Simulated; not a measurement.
## Band-structure calculation of Co

Co (P6₃/mmc, 2 atoms in the cell), computed with DFT, PBEsol, PAW with the program's default frozen-core files, scalar-relativistic, spin-polarised.

The structure derives from an entry of the Crystallography Open Database. It belongs to a series of runs on one base structure; here: PAW files in place of LAPW. Figures and captions count atoms from 1; the log counts them from 0 in places.

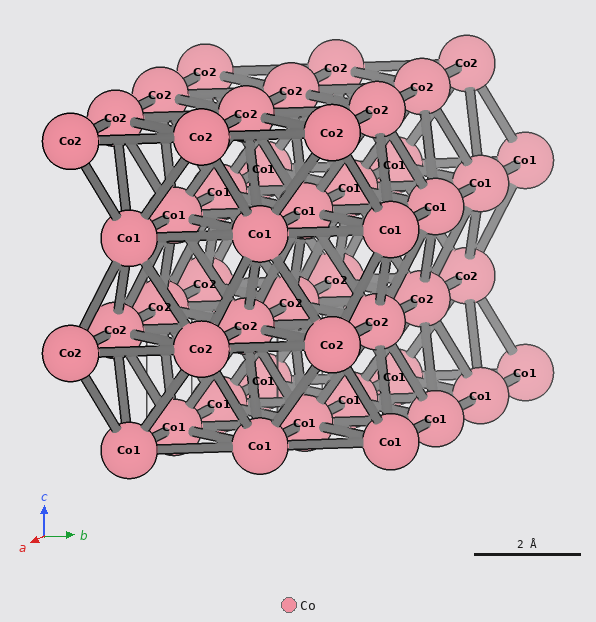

The structure as given in the input (ball-and-stick view of the cell of the calculation, repeated 4 × 3 × 2, seen slightly off an axis; atoms are numbered from 1 in the order of the input).

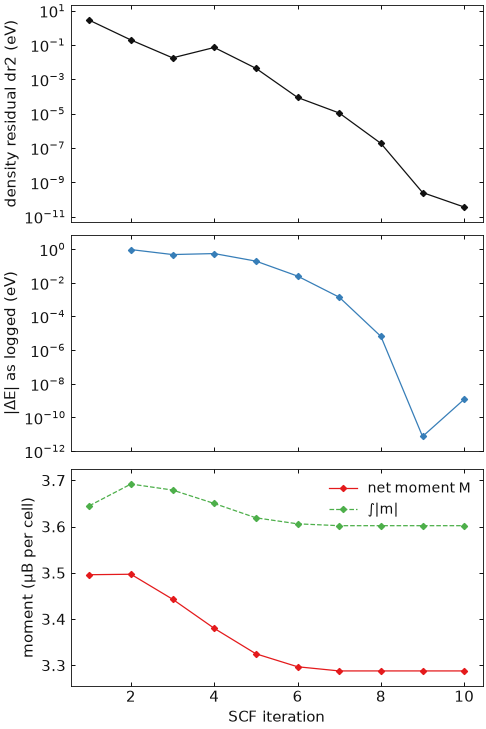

Convergence of the self-consistent field: density residual dr2, size of the energy change and magnetic moment against the SCF iteration. The residual comes down, with one marked jump up, by a factor of about 4, at step 4. The net moment goes from 3.5 to 3.3 μB per cell.

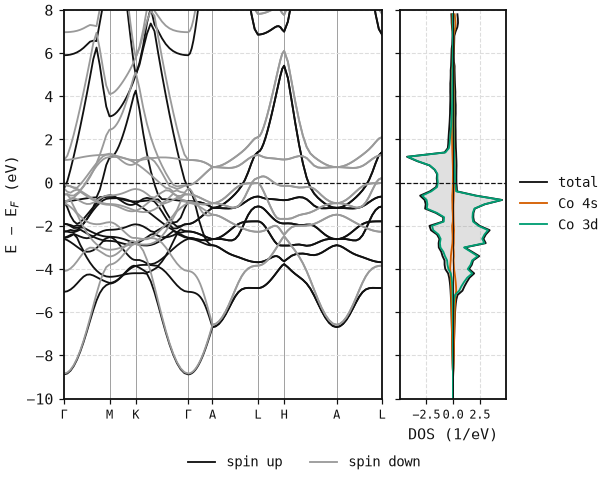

Band structure along Γ–M–K–Γ–A–L–H–A–L and density of states (projected on Löwdin-orthogonalised atomic shells), with energies from the Fermi level. Bands cross the Fermi level: a metal at this level of theory.

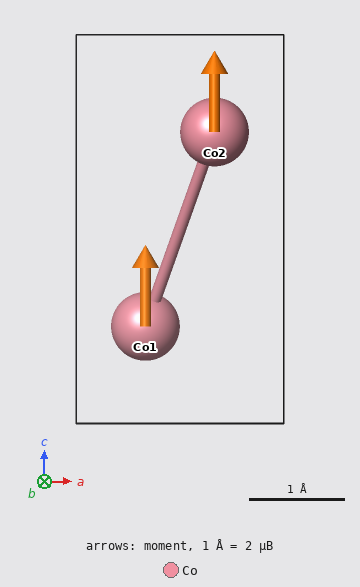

Magnetic moments of the sites as orange arrows (ball-and-stick view of the cell of the calculation, along the b axis; atoms are numbered from 1 in the order of the input); small moments hardly show. The run is collinear, so the axis drawn is arbitrary. Site moments: Co1, Co2 (1.72 μB). They are counted near the atoms and needn't add up to the moment of the cell.

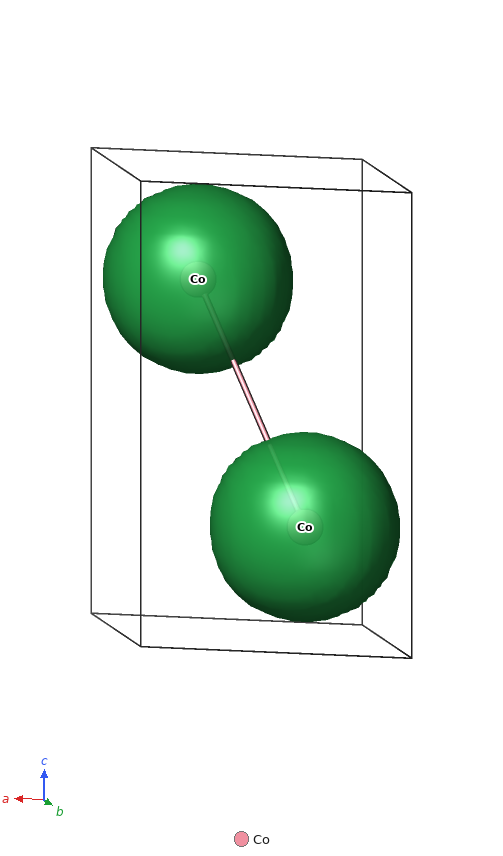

Isosurfaces of the spin density at +0.1 (green) and −0.1 e/Å³ (red), seen at an oblique angle. Sticks mark near contacts. The outline is the cell set on symmetry axes. The cell of the calculation (2 atoms) carries 3.3 μB net. Only one sign reaches the isovalue. The fields are those of the smooth PAW valence density.

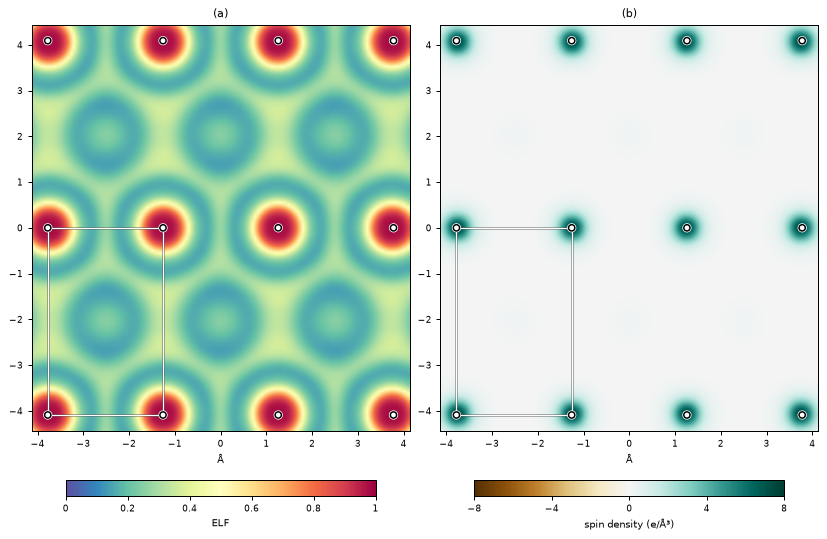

(a) ELF; (b) magnetisation density (up minus down) on the (100) plane of the conventional cell. Circles mark the nuclei in the plane (Co). Atoms in the plane: Co. Co–Co (2.52 Å): the ELF is about 0.25 at the midpoint; no localised pair between them. The strong features right at Co lie inside the PAW spheres (semicore, d or f shells) and say nothing about bonding. The cell of the calculation (2 atoms) carries 3.3 μB net.

These pictures come from the run below.

Input file:
```yaml
crystal:
  lattice:
    - [2.5190008694, 0.0, 0.0]
    - [-1.2595004347, 2.1815187451, 0.0]
    - [0.0, 0.0, 4.091]
  atoms:
    - { symbol: Co, position: [0.3333333333, 0.6666666667, 0.25], spin: 2.0 }
    - { symbol: Co, position: [0.6666666667, 0.3333333333, 0.75], spin: 2.0 }
magnetization:
  spin_polarized: true
kpoints:
  mp_grid: { grid: [19, 19, 10] }
  band_path:
    path:
      - [0.0, 0.0, 0.0]
      - [0.5, 0.0, 0.0]
      - [0.3333333333, 0.3333333333, 0.0]
      - [0.0, 0.0, 0.0]
      - [0.0, 0.0, 0.5]
      - [0.5, 0.0, 0.5]
      - [0.3333333333, 0.3333333333, 0.5]
      - [0.0, 0.0, 0.5]
      - [0.5, 0.0, 0.5]
    npoints: 14
scf:
  occupations: { method: fermi_dirac, width: 0.05 }
hamiltonian:
  xc: pbesol
  pseudopotentials: { kind: paw }
output:
  forces: true
  stress: true
  eigenvalues: true
  efg: { contact_densities: true }
  populations: true
  bader: true
  dos: { projected: true, de: 0.2, e_range: [-14, 8] }
  write_density: true
  write_potential: true
  elf: true
  volumetric_format: npy
```

Command:
```bash
dft run input.yaml --threads 1 --pin off --max-ram 3072MiB --backend cpu --events-out ev --progress --plain --runs-dir out
```

Output:
```
Engine: dft, aarch64-unknown-linux-gnu
Pseudopotentials: kind: paw
Pseudopotential: Co, paw, valence charge 17, recommended cutoff 420 eV (normal), Co.paw
Functional definition: PBEsol
  exchange = pbesol_x
  correlation = pbesol_c
Crystal: 2 atoms, lattice volume = 22.481 Å³
Basis set: ecut = 420 eV, 451 PW (Γ), exchange–correlation on 36×36×60 points (8 copies of the dense FFT grid, shifted against one another)
Bands: 23, of which v1, the nominal top of the filled ones, is band 17 counted from 1 (16 counted from 0)
Symmetry: 24 space group operations
Space group: P63/mmc (ITA 194), of the structure as read, at distance tolerance 2.8e-5 Å
Magnetic group: BNS 194.263 (UNI 1493), of the structure as read, at distance tolerance 2.8e-5 Å
k-points: 240 of 3610
Non-local potential: Co, projectors of the file, l = 0: 3, l = 1: 2, l = 2: 3, l = 3: 1
PAW form: soft (Blöchl's): semilocal exchange-correlation on the pseudo side does not see the compensation charge
PAW frozen core: Co, regenerated for the run's functional, and the local potential with it (the file was generated under x = pbe(κ = 0.804, μ = 0.2195149727645171), c = pbe(β = 0.06672455060314922))
PAW one-centre angular grid: Co, 590 points (default); XC on 64 Gauss nodes
Initial density: superposition of atomic densities (chi_scale 0.1, normalization cell)
Starting moments: Σ|m| = 4 μB on 2 of 2 sites
Initial wavefunctions: pseudopotential atomic-orbital guess
Functional: x = pbesol(κ = 0.804, μ = 0.12345679012345678), c = pbesol(β = 0.046)
SCF iter   1: F=—  HF=-10185.601115 eV  |F-HF|=—  |Δ(HF+E_count)|=         —  Δρ=8.52e-2 (↑6.26e-2 ↓8.52e-2)  dr2=2.74e0  dr2_m=5.41e-2  M=3.496 μB ∫|m|=3.645 μB  β_m=0.30  ethr=3.10e-3  ⟨swp⟩=5.5  Hψ=41626  notcnv=0
Mixer restart at iter 1: flushing history
preconditioner: auto → none  [metal: Δε(μ)=0.002 eV  Ē_g=8.861 eV  σ=0.050 eV  W_gap=0.01  n_scr=8 (ndim 8)  ℏωp=33.2 eV  f_vac=0.000  D(μ)=1.68/eV (n_scr^D=22)  sad-step TF]
SCF iter   2: F=—  HF=-10184.686822 eV  |F-HF|=—  |Δ(HF+E_count)|=   9.14e-1  Δρ=3.08e-2 (↑1.10e-2 ↓3.08e-2)  dr2=1.92e-1  dr2_m=5.28e-2  M=3.497 μB ∫|m|=3.692 μB  β_m=0.35  ethr=3.10e-3  ⟨swp⟩=2.5  Hψ=20966  notcnv=0  defer=253
SCF iter   3: F=—  HF=-10185.150432 eV  |F-HF|=—  |Δ(HF+E_count)|=   4.64e-1  Δρ=1.59e-2 (↑1.59e-2 ↓7.07e-3)  dr2=1.75e-2  dr2_m=1.87e-2  M=3.443 μB ∫|m|=3.679 μB  β_m=0.52  ethr=5.64e-4  ⟨swp⟩=2.1  Hψ=15158  notcnv=0  defer=253
SCF iter   4: F=—  HF=-10185.681340 eV  |F-HF|=—  |Δ(HF+E_count)|=   5.31e-1  Δρ=1.42e-2 (↑1.42e-2 ↓1.03e-2)  dr2=7.04e-2  dr2_m=3.10e-3  M=3.380 μB ∫|m|=3.650 μB  β_m=0.52  ethr=5.14e-5  ⟨swp⟩=2.2  Hψ=20705  notcnv=0  defer=253
SCF iter   5: F=—  HF=-10185.870746 eV  |F-HF|=—  |Δ(HF+E_count)|=   1.89e-1  Δρ=3.19e-3 (↑2.95e-3 ↓3.19e-3)  dr2=4.30e-3  dr2_m=5.15e-4  M=3.325 μB ∫|m|=3.619 μB  β_m=0.76  ethr=5.14e-5  ⟨swp⟩=2.0  Hψ=22512  notcnv=0  defer=228
SCF iter   6: F=—  HF=-10185.895158 eV  |F-HF|=—  |Δ(HF+E_count)|=   2.44e-2  Δρ=8.89e-4 (↑6.47e-4 ↓8.89e-4)  dr2=8.61e-5  dr2_m=1.02e-4  M=3.297 μB ∫|m|=3.606 μB  β_m=0.88  ethr=1.26e-5  ⟨swp⟩=2.4  Hψ=21507  notcnv=0  defer=183
SCF iter   7: F=—  HF=-10185.896521 eV  |F-HF|=—  |Δ(HF+E_count)|=   1.36e-3  Δρ=2.33e-4 (↑6.99e-5 ↓2.33e-4)  dr2=1.07e-5  dr2_m=2.33e-6  M=3.288 μB ∫|m|=3.602 μB  β_m=0.94  ethr=2.53e-7  ⟨swp⟩=2.1  Hψ=19206  notcnv=0  defer=170
SCF iter   8: F=—  HF=-10185.896527 eV  |F-HF|=—  |Δ(HF+E_count)|=   6.39e-6  Δρ=2.18e-5 (↑1.93e-5 ↓2.18e-5)  dr2=1.82e-7  dr2_m=1.45e-9  M=3.288 μB ∫|m|=3.602 μB  β_m=0.89  ethr=3.16e-8  ⟨swp⟩=2.0  Hψ=15388  notcnv=0  defer=170
SCF iter   9: F=—  HF=-10185.896527 eV  |F-HF|=—  |Δ(HF+E_count)|=  7.28e-12  Δρ=1.34e-6 (↑1.30e-6 ↓1.34e-6)  dr2=2.49e-10  dr2_m=1.72e-10  M=3.288 μB ∫|m|=3.602 μB  β_m=0.87  ethr=5.37e-10  ⟨swp⟩=2.1  Hψ=18459  notcnv=0  defer=170
SCF iter  10: F=-10185.896527 eV  HF=-10185.896527 eV  |F-HF|=2.73e-11  |Δ(HF+E_count)|=   1.18e-9  Δρ=3.04e-7 (↑3.04e-7 ↓2.67e-7)  dr2=3.56e-11  dr2_m=3.70e-12  M=3.288 μB ∫|m|=3.602 μB  ethr=1.00e-12  ⟨swp⟩=5.2  Hψ=55356  notcnv=0
SCF 1 converged in 10 iterations: F = -10185.896527 eV  dr2 = 3.56e-11
  greatest PAW one-centre occupation: 1.001 electrons in one spin orbital (limit 2), on the Co atom at site 1 (counted from 0), in its partial waves of l = 1
NSCF: frozen V_eff on 113 k-points
SCF converged after 10 iterations
Magnetization: 3.2877 μB (18.6439 up, 15.3561 down)
Absolute magnetization: 3.6025 μB (∫|ρ↑−ρ↓|, with the PAW one-centre terms)
Spin contamination: 0.0551 ħ² per cell (⟨S²⟩ above its minimum at these occupations)
Per-site moments (μB) at R_I (Å): [(1.7159829894184033, 1.0353003893232795), (1.7159829894184038, 1.0353003893232795)]
Free energy (F): -10185.896527 eV
Harris-Foulkes:  -10185.896527 eV  (|F-HF|=2.73e-11)
Internal energy: -10185.881218 eV  (E = F + TS)
E sigma→0 (E₀):  -10185.888872 eV
Entropy (-TS):   -0.015310 eV (-7.655 meV/atom)
Fermi energy:    17.739984 eV
--- Per-component energies (eV) ---
  E_band       = -515.752929
  E_kinetic    = 904.955357
  E_local      = -5764.489602  (includes V_loc(G=0)·N_el)
  E_nonlocal   = 911.456383
  E_hartree    = 2406.415653
  E_xc         = -314.478314
  E_vxc        = -407.653511  (∫ρ·V_xc dr)
  E_paw        = -2964.658563  (= ΣΔE_a)
  E_vpaw       = -972.852457  (= ΣTr[D̂ρ^β])
  E_aug_tail   = 0.000128  (compensation charges beyond the density's cutoff)
  E_ewald      = -5365.459098
  E_core_change = 0.376838  (= ΣΔE_core)
  E_smearing   = -0.015310  (= −TS)
  E_closure    = 0.000000  (closes the sum)
  Σ components = -10185.896527   (vs F -10185.896527, Δ=0.00e0)
--- Forces (eV/Å), atoms counted from 1 ---
  atom   1  Co     0.00000000     0.00000000     0.00000000
  atom   2  Co    -0.00000000    -0.00000000     0.00000000
  max |Σ_I F_I| component: 0.00e0 eV/Å
--- Stress (GPa, compression-positive) ---
      -15.686089       0.000000       0.000000
        0.000000     -15.686089       0.000000
        0.000000       0.000000     -17.010990
  P = ⅓ Tr σ = -16.1277 GPa (-161.277 kbar)
--- PAW observables at the nuclei: V_zz in 10²¹ V/m², potentials from the cell's mean, atoms counted from 1 ---
  atom   1  Co V_zz =    -0.189668   η = 0.0000   by run symmetry: allowed
            electrostatic potential = -3391.737275 V   contact ρ = 114444.058462 e/Å³   contact ρ_s (e/Å³): all electrons -3.508808, valence +1.128792
  atom   2  Co V_zz =    -0.189668   η = 0.0000   by run symmetry: allowed
            electrostatic potential = -3391.737275 V   contact ρ = 114444.058462 e/Å³   contact ρ_s (e/Å³): all electrons -3.508808, valence +1.128792
--- Band table (eV; the first three rows and the last of 480) ---
  k-point 0 ↑: bands = ["-78.0128", "-77.9642", "-41.5298", "-41.2766", "-41.2766", "-41.2390", "-41.2345", "-41.2345", "8.8625", "12.6856", "15.1424", "15.1870", "15.1870", "15.4815", "15.4815", "15.8291", "15.8291", "16.8736", "16.8736", "17.4766", "23.6414", "39.2053", "41.3128"]
  k-point 1 ↑: bands = ["-78.0115", "-77.9654", "-41.5227", "-41.2755", "-41.2755", "-41.2462", "-41.2356", "-41.2356", "8.9605", "12.6609", "15.1177", "15.1607", "15.1607", "15.4556", "15.4556", "15.8894", "15.8894", "16.8684", "16.8684", "17.0767", "24.2401", "39.1760", "41.4020"]
  k-point 2 ↑: bands = ["-78.0081", "-77.9689", "-41.5024", "-41.2726", "-41.2726", "-41.2671", "-41.2386", "-41.2386", "9.2504", "12.5559", "15.0488", "15.1114", "15.1114", "15.3861", "15.3861", "16.0368", "16.0368", "16.2355", "16.8469", "16.8469", "25.7046", "38.8296", "39.7419"]
  k-point 239 ↓: bands = ["-75.8760", "-75.8760", "-39.4517", "-39.4517", "-39.3822", "-39.3822", "-39.2584", "-39.2584", "15.1047", "15.1047", "15.4741", "15.4741", "16.0641", "16.0641", "17.5932", "17.5932", "18.8212", "18.8212", "23.5489", "23.5489", "25.7545", "25.7545", "27.6141"]
--- Löwdin populations: 2 sites ---
  site symbol       q [e]    m [muB]
     0     Co     16.7762     1.7085
     1     Co     16.7762     1.7085
  spilling = 0.013166 (of n_electrons = 34.000000)
--- Bader charges: 2 sites ---
  site symbol  charge [e]  shift [e]    m [muB]
     0     Co      0.0000     0.0000     1.6439
     1     Co      0.0000     0.0000     1.6439
  estimated error of the sums over rays = 1.8e-5 e
```

File bader_charges.tsv:
```
# site	symbol	x_ang	y_ang	z_ang	partial_charge_e	electrons	volume_ang3	relative_density_drop	shared_charge_e	partial_wave_shift_e	spin_moment_mub
# quadrature_error_electrons = 1.8e-5
0	Co	0.0000	1.4543	1.0228	0.00000	27.00000	11.24	-	0.00000	0.00000	1.64386
1	Co	1.2595	0.7272	3.0683	0.00000	27.00000	11.24	-	0.00000	0.00000	1.64386
```

File populations.tsv:
```
# site	symbol	l	j	q_up	q_dn
# orbitals = lowdin
# n_electrons = 34.000000
# spilling = 0.013166
0	Co	0_3S	-	0.994272	0.994566
0	Co	0_4S	-	0.464953	0.499945
0	Co	1_3P	-	2.998885	2.998796
0	Co	2_3D	-	4.784247	3.040514
1	Co	0_3S	-	0.994272	0.994566
1	Co	0_4S	-	0.464953	0.499945
1	Co	1_3P	-	2.998885	2.998796
1	Co	2_3D	-	4.784247	3.040514
```

File rho_z.tsv:
```
# z_ang	rho[e/angstrom^3]	rho_spin[e/angstrom^3]
# format = dft-planar-average/11
# lattice	2.519000869	0.000000000	0.000000000
# lattice	-1.259500435	2.181518745	0.000000000
# lattice	0.000000000	0.000000000	4.091000000
# sites	2
# site	27	0.000000000	1.454345830	1.022750000
# site	27	1.259500435	0.727172915	3.068250000
0.000000	2.955072e-1	-1.011530e-2
0.136367	3.166073e-1	-5.714064e-3
0.272733	4.014228e-1	9.570461e-3
0.409100	6.056790e-1	3.920924e-2
0.545467	1.038820e0	9.144510e-2
0.681833	1.848679e0	1.856912e-1
0.818200	3.009279e0	3.284084e-1
0.954567	3.974642e0	4.532792e-1
1.090933	3.974642e0	4.532792e-1
1.227300	3.009279e0	3.284084e-1
1.363667	1.848679e0	1.856912e-1
1.500033	1.038820e0	9.144510e-2
1.636400	6.056790e-1	3.920924e-2
1.772767	4.014228e-1	9.570461e-3
1.909133	3.166073e-1	-5.714064e-3
2.045500	2.955072e-1	-1.011530e-2
2.181867	3.166073e-1	-5.714064e-3
2.318233	4.014228e-1	9.570461e-3
2.454600	6.056790e-1	3.920924e-2
2.590967	1.038820e0	9.144510e-2
2.727333	1.848679e0	1.856912e-1
2.863700	3.009279e0	3.284084e-1
3.000067	3.974642e0	4.532792e-1
3.136433	3.974642e0	4.532792e-1
3.272800	3.009279e0	3.284084e-1
3.409167	1.848679e0	1.856912e-1
3.545533	1.038820e0	9.144510e-2
3.681900	6.056790e-1	3.920924e-2
3.818267	4.014228e-1	9.570461e-3
3.954633	3.166073e-1	-5.714064e-3
```

File v_z.tsv:
```
# z_ang	v_es[eV]	v_tot_up[eV]	v_tot_dn[eV]
# format = dft-planar-average/11
# xc	pbesol
# density_cutoff_ev	1680
# datasets	Co=:simpson_from_first_knot:soft:shift=-648408
# lattice	2.519000869	0.000000000	0.000000000
# lattice	-1.259500435	2.181518745	0.000000000
# lattice	0.000000000	0.000000000	4.091000000
# sites	2
# site	27	0.000000000	1.454345830	1.022750000
# site	27	1.259500435	0.727172915	3.068250000
0.000000	1.744626e1	6.801114e0	6.428645e0
0.136367	1.667509e1	5.846494e0	5.564973e0
0.272733	1.430453e1	2.904665e0	2.822127e0
0.409100	1.060165e1	-1.711308e0	-1.610841e0
0.545467	6.366923e0	-7.062589e0	-6.857373e0
0.681833	2.463806e0	-1.212248e1	-1.188459e1
0.818200	-4.764548e-1	-1.604027e1	-1.580279e1
0.954567	-2.052389e0	-1.818148e1	-1.794985e1
1.090933	-2.052389e0	-1.818148e1	-1.794985e1
1.227300	-4.764548e-1	-1.604027e1	-1.580279e1
1.363667	2.463806e0	-1.212248e1	-1.188459e1
1.500033	6.366923e0	-7.062589e0	-6.857373e0
1.636400	1.060165e1	-1.711308e0	-1.610841e0
1.772767	1.430453e1	2.904665e0	2.822127e0
1.909133	1.667509e1	5.846494e0	5.564973e0
2.045500	1.744626e1	6.801114e0	6.428645e0
2.181867	1.667509e1	5.846494e0	5.564973e0
2.318233	1.430453e1	2.904665e0	2.822127e0
2.454600	1.060165e1	-1.711308e0	-1.610841e0
2.590967	6.366923e0	-7.062589e0	-6.857373e0
2.727333	2.463806e0	-1.212248e1	-1.188459e1
2.863700	-4.764548e-1	-1.604027e1	-1.580279e1
3.000067	-2.052389e0	-1.818148e1	-1.794985e1
3.136433	-2.052389e0	-1.818148e1	-1.794985e1
3.272800	-4.764548e-1	-1.604027e1	-1.580279e1
3.409167	2.463806e0	-1.212248e1	-1.188459e1
3.545533	6.366923e0	-7.062589e0	-6.857373e0
3.681900	1.060165e1	-1.711308e0	-1.610841e0
3.818267	1.430453e1	2.904665e0	2.822127e0
3.954633	1.667509e1	5.846494e0	5.564973e0
```

Results in brief:

- outcome: converged
- space group (tolerance 0.01 Å): P6₃/mmc (194)
- electrons treated: 34
- free energy: −10185.8965 eV
- Fermi energy: 17.740 eV
- net moment of the cell: 3.29 μB
- integrated absolute moment: 3.60 μB
- pressure: −16.13 GPa
- field gradient V_zz (10²¹ V/m²): Co −0.19, Co −0.19
- electronic character: metal
- largest force (length of the vector): under 0.001 eV/Å
- hardware: 1 thread of Arm Neoverse V1, 24 GiB of memory available, shared host
- wall time: 38 s
- peak memory: 0.49 GiB

Remarks:

The cell is under a tension of 16.1 GPa at this level, so it is not at its volume of zero pressure.
